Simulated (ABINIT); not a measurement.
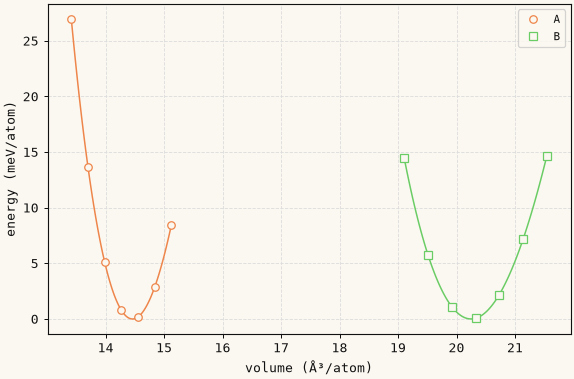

The figure compares two calculations of the energy against volume, each curve from its own zero. The first is for Cu₂S, space group Fm-3m (No. 225).

The cell holds 3 atoms.

How it was computed, with ABINIT 10.8.3: plane-wave DFT, no spin polarisation; energies at scaled volumes of the given cell, shape and fractions fixed, counted from the fit's minimum, third-order Birch-Murnaghan fit. Level: PBE.

k mesh 8×8×8; occupations Fermi–Dirac; smearing width 0.05 eV; potentials JTH PAW PBE v2.0; wave cutoff 707.5 eV; program settings ecut fine grid 1306.15 eV.

In the second, Cu is replaced by Ag on all its sites, which gives Ag₂S in the same structure. The second calculation uses wave cutoff 544.2277 eV.

> Which of A and B is the second calculation, and what did the change do?

B. The equilibrium volume rises from 14.46 to 20.25 Å³/atom (+40 %) and the bulk modulus falls from 97.5 to 64.0 GPa (−34 %).

For both, limits of the calculation: pressures at fixed basis lie under the slope of the energies.

V0 and the bulk modulus come from third-order Birch–Murnaghan fits.

Cost: of two timed runs behind this (PBE equation of state; inputs of 3 atoms), the shorter needed 2.3 min of wall time and the longer 7.2 min, on one thread of Arm Neoverse V1 or Arm Neoverse V2. Launch command: `abinit run.abi > log 2>&1`. The hosts were shared with other jobs, which can slow a run.
